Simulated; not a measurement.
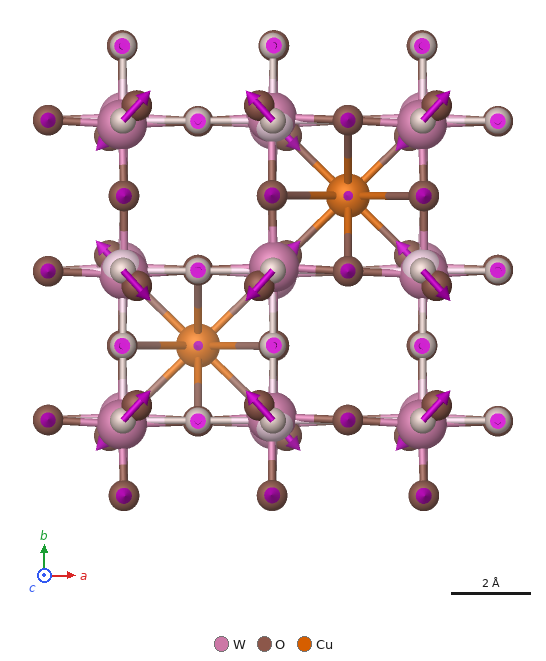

This is a relaxation of a defect cell of composition CuW$_{4}$O$_{12}$. The starting structure is drawn faded, the final one solid; purple arrows show the displacements, magnified 2 times.

A ball-and-stick model of the larger cell on standard axes (2 times the calculation's cell), seen along the c axis.

Case: Cu interstitial, charge +0, atoms relaxed.

Theory: DFT PBE, scalar-relativistic, plane waves, PAW. (plane-wave cutoff 420 eV; k-point mesh 3 × 3 × 3; occupations gaussian; smearing width 0.02 eV; collinear spin; atoms relaxed in a fixed cell; force threshold 0.02 eV/Å; at most 60 steps)

Describe the change and its energy.

After 23 accepted moves (26 points after the start) the energy has fallen by 0.650 eV per cell of the calculation. The largest force component goes from 0.23 to 0.0077 eV/Å. The line search rejected the trial steps at points 14, 16, 17 of the run, counted from 0. The largest moves, 0.52 Å, are those of O atoms. Largest moves by element: O 0.52 Å, W 0.16 Å, Cu 0.11 Å. The lattice vectors keep their values. Near-neighbour distances that change, for instance: Cu–O 2.740 → 2.184 Å, Cu–O 2.695 → 2.184 Å, Cu–O 2.602 → 2.956 Å, Cu–O 2.649 → 2.956 Å. Among the angles between lasting bonds that change: W–O–W 180.0° → 149.2°, W–O–W 180.0° → 161.2°, W–O–W 180.0° → 163.9°. The program noted that the starting moments weren't kept. The run may lie on a higher electronic state than the lowest, so the end point isn't shown to be the ground-state structure.

Limits of the set-up: the periodic images lie only 6.6 Å apart, so the values are limited by the cell's size.

Cost: a run of the PBE relaxation behind this (17 atoms in its input) took 8.7 min of wall time on 4 threads of Intel Xeon Platinum 8259CL (Skylake/Cascade Lake), with a peak memory of 1.2 GiB. Launch command: `dft run input.yaml --threads 4 --pin off --max-ram 8192MiB --backend cpu --events-out ev --progress --plain --runs-dir out`. The host was shared, so the time is rough. The program was a development build.
